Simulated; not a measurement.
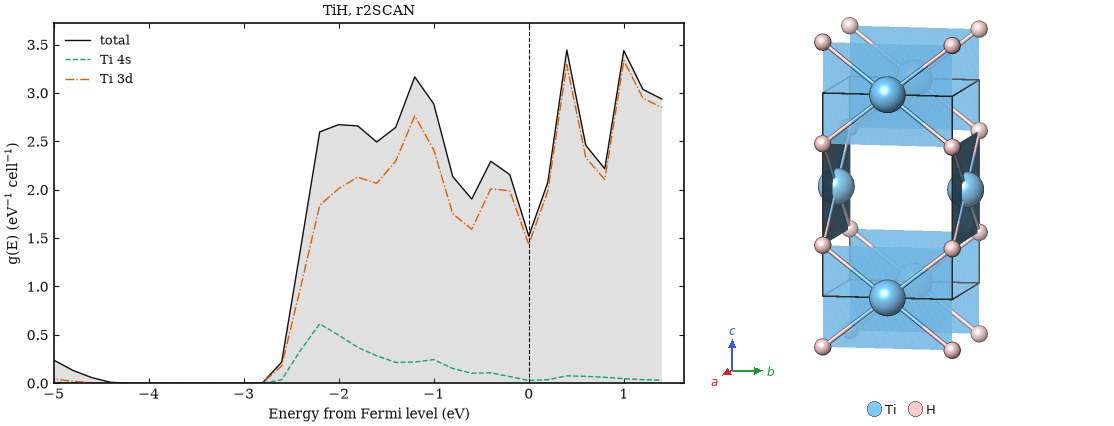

What does this figure show?

Density of states of TiH, space group P4_2/mmc, 4 atoms in the cell, beside the structure. Computed with an electronic-structure code: DFT, r2SCAN, all-electron LAPW, scalar-relativistic, no spin polarisation, 12×12×8 k mesh. Energies are counted from the Fermi level. The partial curves are projected on atomic shells.

It is a metal. The density of states at the Fermi level is about 1.9 per eV and cell (mean within 0.25 eV), or 0.48 per atom. By projected weight, the states within 0.3 eV of the Fermi level are Ti 3d almost alone.

The run behind this (4 atoms in its input) took 76 s of wall time on one thread of Arm Neoverse V1. The host was shared with other jobs. The program was a development build.
